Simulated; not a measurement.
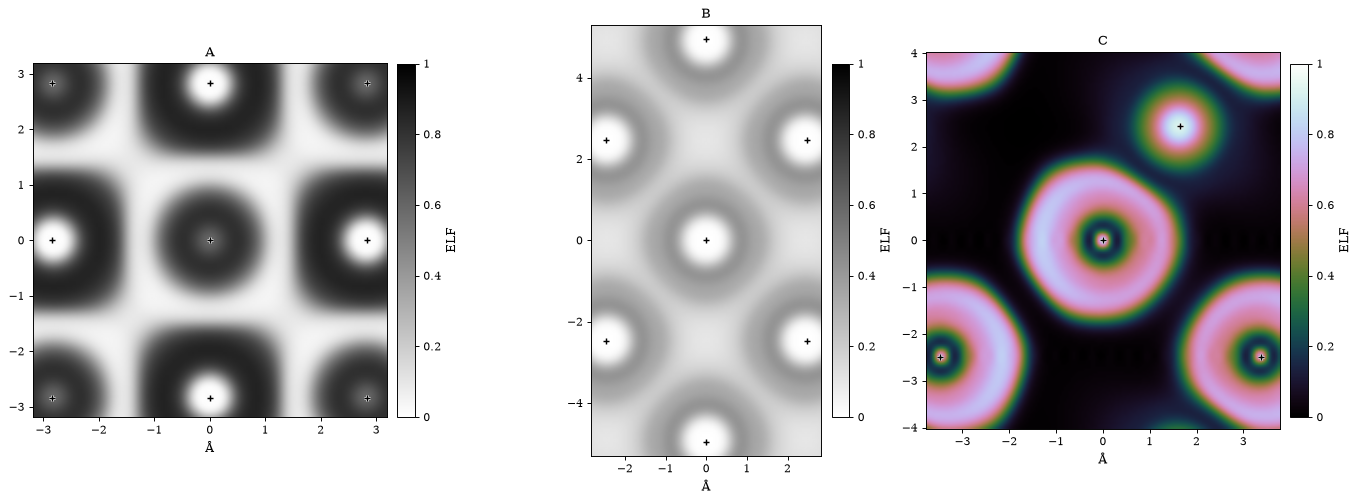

The electron localisation function of 3 systems, each on a plane through atoms (crosses mark nuclei in the plane).

These are results of Kohn-Sham DFT of a periodic cell, PBE, built-in PAW, not measurements.

System 1: CdI2, the (110) plane of the conventional cell. Space group P1; changed on purpose from its base cell (atoms moved at random by about 0.05 A); not relaxed (largest force 0.4 eV/Å); computed pressure about 2 GPa in this cell.

System 2: Pb, the (100) plane of the conventional cell. Space group Fm-3m; computed pressure about 2 GPa in this cell.

System 3: YbS, the (001) plane of the conventional cell. Space group Fm-3m; computed pressure about −3 GPa in this cell; no Hubbard U on the f states and no spin–orbit coupling; the program warned that a starting moment wasn't kept; spin-polarised, but the moments vanished.

Q: Which map belongs to which system?

A: Panel A is system 3, YbS: the plane holds Yb and S. Yb–S (2.84 Å): the ELF peaks at about 0.85 in the valence shell of S, 0.9 Å from its nucleus, and drops to about 0.10 between the two atoms (no localised pair shows between them). Panel B is system 2, Pb: the plane holds Pb. Pb–Pb (3.50 Å): the ELF is about 0.20 at the midpoint: no shared electron pair shows on this line. Panel C is system 1, CdI2: the plane holds I and Cd. Cd–I (2.94 Å): the ELF is about 0.45 at the midpoint and 0.15 at its lowest between the atoms.

Timing: 3 timed runs behind this (PBE single point) needed 0.71 to 22 s of wall time each, on 2 threads of Arm Neoverse V1. Launch command of the longest: `dft run input.yaml --threads 2 --pin off --max-ram 5120MiB --backend cpu --events-out ev --progress --plain --runs-dir out`. The hosts were shared, and the program was a development build.
